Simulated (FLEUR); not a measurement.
# A series of single points on Ge

System: Ge (4 atoms in the cell).
Method: Kohn-Sham DFT of a periodic cell, PBEsol, all-electron, no spin polarisation (FLEUR MaX-R8.1 (later development tree)).

The 7 runs differ only in the geometry, by an even scaling of the cell at fixed fractional positions. The structure derives from a Materials Project entry.

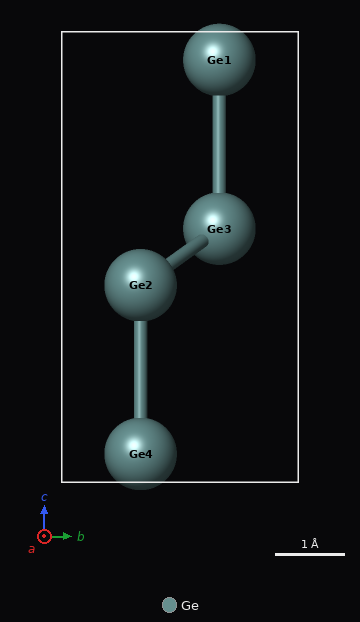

Figure 1. The structure of run 4 (ball-and-stick view of the cell of the calculation, along the a axis; atoms are numbered from 1 in the order of the input). An atom can appear more than once, as a periodic image.

## Input of run 4
```
<?xml version="1.0" encoding="UTF-8" standalone="no"?>
<fleurInput fleurInputVersion="0.39">
   <comment>
      Ge                                                                                                  
   </comment>
   <calculationSetup>
      <cutoffs Kmax="4.71" Gmax="14.6" GmaxXC="14.6" numbands="0"/>
      <scfLoop itmax="60" minDistance="0.00001" maxIterBroyd="15" imix="Anderson" alpha="0.05" precondParam="0.0" spinf="2.0" sdNocoIR="T"/>
      <coreElectrons ctail="T" frcor="F" kcrel="0" coretail_lmax="0"/>
      <xcFunctional name="PBEs" relativisticCorrections="F"/>
      <magnetism jspins="1"/>
      <soc l_soc="F" theta="0.0" phi="0.0" spav="F"/>
      <expertModes spex="0" secvar="F"/>
      <geometryOptimization l_f="T" forcealpha="1.0" forcemix="BFGS" epsdisp="0.0005" epsforce="0.0002"/>
      <ldaU l_linMix="F" mixParam="0.05" spinf="1.0"/>
   </calculationSetup>
   <cell>
      <bzIntegration valenceElectrons="88.0" mode="hist" fermiSmearingEnergy="0.00183747">
         <kPointListSelection listName="default-1"/>
         <!-- k-points included here -->
         <xi:include xmlns:xi="http://www.w3.org/2001/XInclude" href="kpts.xml"> </xi:include>
      </bzIntegration>
      <!-- symmetry operations included here -->
      <xi:include xmlns:xi="http://www.w3.org/2001/XInclude" href="sym.xml"> </xi:include>
      <bulkLattice scale="1.0">
         <bravaisMatrix>
            <row-1>    7.5543424030371860     0.0000000000000000     0.0000000000000000</row-1>
            <row-2>   -3.7771712016130796     6.5422524300416010     0.0000000000000000</row-2>
            <row-3>    0.0000000000000000     0.0000000000000000    12.4710169182241923</row-3>
         </bravaisMatrix>
      </bulkLattice>
   </cell>
   <atomSpecies>
      <species name="Germanium (Ge)" element="Ge" atomicNumber="32">
         <mtSphere radius="2.08" gridPoints="711" logIncrement="0.017"/>
         <atomicCutoffs lmax="9" lnonsphr="9"/>
         <electronConfig flipSpins="F">
            <coreConfig>(1s1/2) (2s1/2) (2p1/2) (2p3/2)</coreConfig>
            <valenceConfig>(3s1/2) (3p1/2) (3p3/2) (4s1/2) (3d3/2) (3d5/2) (4p1/2) (4p3/2)</valenceConfig>
            <stateOccupation state="(4p1/2)" spinUp="0.333333" spinDown="0.333333"/>
            <stateOccupation state="(4p3/2)" spinUp="0.666667" spinDown="0.666667"/>
         </electronConfig>
         <energyParameters s="4" p="4" d="3" f="4"/>
         <lo type="SCLO" l="0" n="3" eDeriv="0"/>
         <lo type="SCLO" l="1" n="3" eDeriv="0"/>
         <lo type="SCLO" l="1" n="3" eDeriv="1"/>
         <lo type="HELO" l="2" n="4" eDeriv="0"/>
         <lo type="HELO" l="2" n="4" eDeriv="1"/>
         <lo type="SCLO" l="3" n="4" eDeriv="2"/>
      </species>
   </atomSpecies>
   <atomGroups>
      <atomGroup species="Germanium (Ge)">
         <relPos label="                   1">1.000/3.000 -1.000/3.000 -.0629012500</relPos>
         <relPos label="                   2">-1.000/3.000 1.000/3.000 .4370987500</relPos>
         <relPos label="                   3">1.000/3.000 -1.000/3.000 -.4370987500</relPos>
         <relPos label="                   4">-1.000/3.000 1.000/3.000 .0629012500</relPos>
         <force calculate="T" relaxXYZ="TTT"/>
      </atomGroup>
   </atomGroups>
   <output dos="F" band="F" slice="F">
      <checks vchk="F" cdinf="F"/>
      <bandDOS minEnergy="-.5*Htr" maxEnergy="0.5*Htr" sigma="0.015" storeEVData="T"/>
      <vacuumDOS vacdos="F" integ="F" star="F" nstars="0" locx1="0.0" locy1="0.0" locx2="0.0" locy2="0.0" nstm="0" tworkf="0.0"/>
      <unfoldingBand unfoldBand="F" supercellX="1" supercellY="1" supercellZ="1"/>
      <plotting iplot="0" polar="F">
         <plot TwoD="T" vec1="  1.0  0.0  0.0" vec2="  0.0  1.0  0.0" vec3="  0.0  0.0  1.0" zero="  0.0  0.0  0.0" file="plot"/>
      </plotting>
      <chargeDensitySlicing numkpt="0" minEigenval="0.0" maxEigenval="0.0" nnne="0" pallst="F"/>
      <specialOutput eonly="F"/>
      <moessbauerParams electricFieldGradient="T" isomerShift="T" coreHyperfine="T" valenceHyperfine="T"/>
      <magneticCircularDichroism mcd="F" energyLo="-10.0" energyUp="0.0"/>
   </output>
  <!-- We include the file relax.xml here to enable relaxations (see documentation) -->
  <xi:include xmlns:xi="http://www.w3.org/2001/XInclude" href="relax.xml"> <xi:fallback/> </xi:include>
</fleurInput>
```

Command:
```bash
inpgen -f crystal.txt -profile fastHighL; mpirun -n 4 fleur_MPI -pe_per_kpt 1
```

Run 5 has the same physical settings and fractional positions; its lattice vectors (Å) are:
```
   4.024061    0.000000    0.000000
  -2.012030    3.484939    0.000000
   0.000000    0.000000    6.643084
```

## Results, with one run withheld

| run | volume per atom (Å³) | free energy per atom, from the lowest run given (meV) | gap on the mesh (eV) |
| --- | --- | --- | --- |
| 1 | 21.463 | 18.76 | 0.00 |
| 2 | 21.920 | 7.86 | 0.00 |
| 3 | 22.377 | 1.84 | 0.00 |
| 4 | 22.833 | 0.00 | 0.10 |
| 5 | 23.290 | ? | ? |
| 6 | 23.747 | 7.23 | 0.11 |
| 7 | 24.203 | 15.65 | 0.06 |

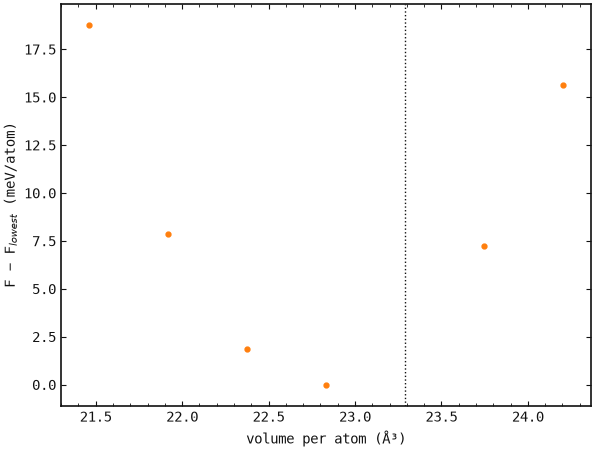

Figure 2. Free energy per atom of the runs given; the dotted line marks run 5.

Estimate the energy of run 5 from the others.

A cubic polynomial in V^(−2/3) (the Birch–Murnaghan form), fitted to the 6 runs given, misses them by at most 0.05 meV per atom. With x = V^(−2/3) − 0.12465 Å⁻², it reads F = 0.057072 + 484.65 x + 6.9286e+05 x² + 1.5405e+06 x³ (meV per atom). At run 5 it gives 1.92 meV per atom, and the run itself gives 1.93. The fit has its minimum at 22.819 Å³ per atom, where V d²F/dV² gives 66.7 GPa. Cell shape and fractional positions are held, so this is the stiffness under even scaling; the relaxed bulk modulus wasn't computed. The gap on the mesh lies between 0.00 eV (run 1) and 0.17 eV (run 5); run 5 has 0.17 eV. These are gaps of this functional on this mesh, which can miss the band edges; they aren't the measured gap.

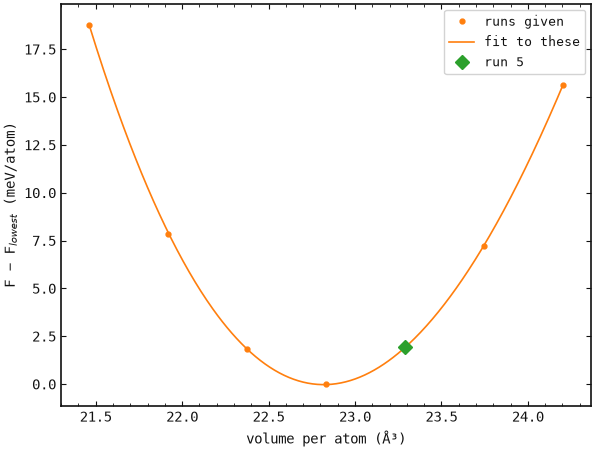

Figure 3. The fit and the withheld run.

## Output (run 5)
```
Welcome to FLEUR        (www.flapw.de)
      MaX-Release 8.1          (www.max-centre.eu)

 ========== k-point set info ==========
 Selected k-point list: default-1
 k-point list type: mesh
 8 x 8 x 4
 Number of k points: 30

 ------------Calculation Setup---------------------------
 Number of MPI-tasks      :            4
 Number of PE/node        :            4
 Number of OMP-threads    :            1
 Using exactly            1  PE per kpt
 Using exactly            1  PE per kpt
 Using exactly            1  PE per kpt
 Using exactly            1  PE per kpt
 k-points in parallel     :            4
 pe's per k-point         :            1
 No of k-point loops      :            7
 Info/Warning             : your k-point parallelism is not fully load-balanced
 Eigenvalue solver        :       lapack
 Number of basis functions:         1296
 Approximate size of matrices (H+S) per k-point:         0.025 GB
 --------------------------------------------------------

 Iteration:     1   Distance:       6.26883431 me/bohr^3

 Iteration:     2   Distance:       5.86281816 me/bohr^3

 Iteration:     3   Distance:       2.24100952 me/bohr^3

 Iteration:     4   Distance:       0.31368786 me/bohr^3

 Iteration:     5   Distance:       0.31782555 me/bohr^3

 Iteration:     6   Distance:       0.04168132 me/bohr^3

 Iteration:     7   Distance:       0.02375839 me/bohr^3

 Iteration:     8   Distance:       0.00733004 me/bohr^3

 Iteration:     9   Distance:       0.00164070 me/bohr^3

 Iteration:    10   Distance:       0.00132787 me/bohr^3

 Iteration:    11   Distance:       0.00018826 me/bohr^3

 Iteration:    12   Distance:       0.00001063 me/bohr^3

 Iteration:    13   Distance:       0.00001976 me/bohr^3

 Iteration:    14   Distance:       0.00000066 me/bohr^3

 ********************************************************************
 Run finished successfully
 Stop message:
   all done
 ********************************************************************
```

Wall time of the runs with 4 atoms in the input: PBEsol equation of state (6 runs), 87 s to 1.8 min each; PBEsol single point, 2 min. They ran on 4 MPI ranks of Arm Neoverse V2. The times give a sense of scale, and aren't a controlled comparison. The hosts were shared with other jobs.
